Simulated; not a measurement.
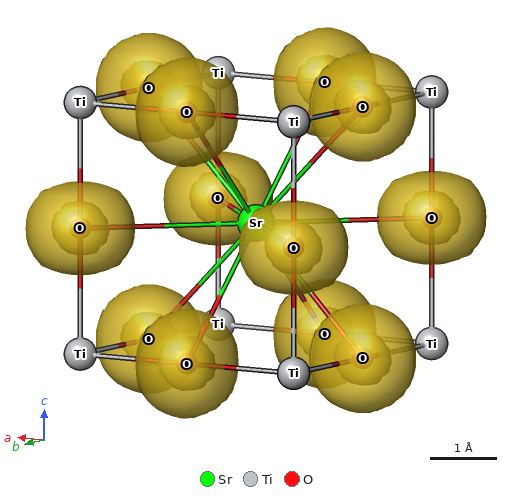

The picture shows: SrTiO$_{3}$. Isosurface of the electron localisation function at 0.75 (yellow), seen at an oblique angle. Core shells and regions of very low density are left out. Sticks mark near contacts.

Space group Pm-3m; started from the measured structure prototype, which need not be the ambient phase; computed pressure about 4 GPa in this cell; computed without spin polarisation.

Level of theory: DFT, PBE, plane waves, PAW.

In a PAW calculation such maps are meaningful between the atoms, not at the nuclei.

**Where are the electrons localised?**

The ELF exceeds this value in three regions wrapped around O (the valence shell of each), counted in one cell of 5 atoms. Any copies at cell faces, edges or corners count once.

Values along some short contacts:
Ti–O (1.95 Å): the ELF peaks at about 0.85 in the valence shell of O, 0.6 Å from its nucleus, and is about 0.20 at the midpoint: no shared electron pair shows on this line. Sr–O (2.76 Å): the ELF is about 0.05 at the midpoint; a closed-shell, largely ionic contact.

**Does the calculation give a band gap?**

It is gapped, with a Kohn–Sham gap of 1.9 eV on the k-point mesh, an upper bound to the gap of this method.

Run time: the PBE band structure behind this (5 atoms in its input) took 0.9 s on 4 threads of Intel Xeon 6975P-C (Granite Rapids), with a peak memory of 0.42 GiB. Command: `dft run input.yaml --threads 4 --pin off --max-ram 9216MiB --backend cpu --events-out ev --progress --plain --runs-dir out`. The host was shared, and the program was a development build.
